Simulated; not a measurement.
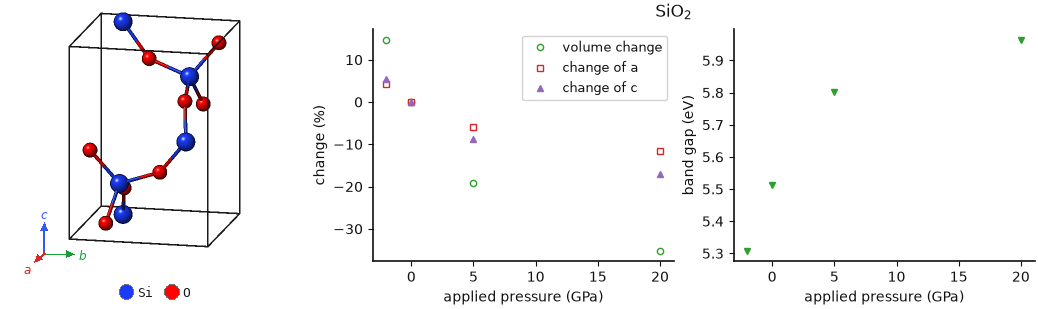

The plot gives the computed volume change, band gap, change of a and change of c against applied pressure for SiO₂, space group P4_32_12 (No. 96). The conventional cell is drawn beside the plot.

Starting cell:
```
CELL_PARAMETERS angstrom
5.08330 0.00000 0.00000
0.00000 5.08330 0.00000
0.00000 0.00000 7.09770
ATOMIC_POSITIONS crystal
Si 0.20600 0.20600 0.00000
Si 0.29400 0.70600 0.75000
Si 0.70600 0.29400 0.25000
Si 0.79400 0.79400 0.50000
O 0.59370 0.74110 0.67430
O 0.40630 0.25890 0.17430
O 0.74110 0.59370 0.32570
O 0.24110 0.90630 0.92430
O 0.25890 0.40630 0.82570
O 0.09370 0.75890 0.57570
O 0.90630 0.24110 0.07570
O 0.75890 0.09370 0.42430
```

Computed with an electronic-structure code: volume, enthalpy and cell of a crystal along a series of hydrostatic pressures at zero temperature, keeping its symmetry; changes are against the given cell; the k mesh follows the cell and the gap; plane waves with PAW datasets, Γ-centred k mesh. Level: PBE, no spin polarisation.

- wave cutoff: 420 eV
- occupations: Gaussian
- k mesh at zero pressure: 6×6×4
- smearing width at zero pressure: 0.02 eV

The change of b equals the change of a.

The points at applied pressure 2 GPa and 10 GPa are left out of the plot. What values does the calculation give there?

```json
{"applied pressure (GPa)": "2", "volume change (%)": "-9.86", "band gap (eV)": "5.665", "change of a (%)": "-2.98", "change of c (%)": "-4.24"}
{"applied pressure (GPa)": "10", "volume change (%)": "-27.15", "band gap (eV)": "5.900", "change of a (%)": "-8.62", "change of c (%)": "-12.76"}
```

Note: xc potential rough in thin density.

Timing: 6 timed runs behind this (inputs of 12 atoms) took 74 s to 5.8 min of wall time each (median 92 s), on 2 to 4 threads of Arm Neoverse V1. For example: PBE cell relaxation, 74 s on 4 threads. Launch command of the longest: `dft run input.yaml --threads 2 --pin off --max-ram 5120MiB --backend cpu --events-out ev --progress --plain --runs-dir out`. The hosts were shared with other jobs. The program was a development build.
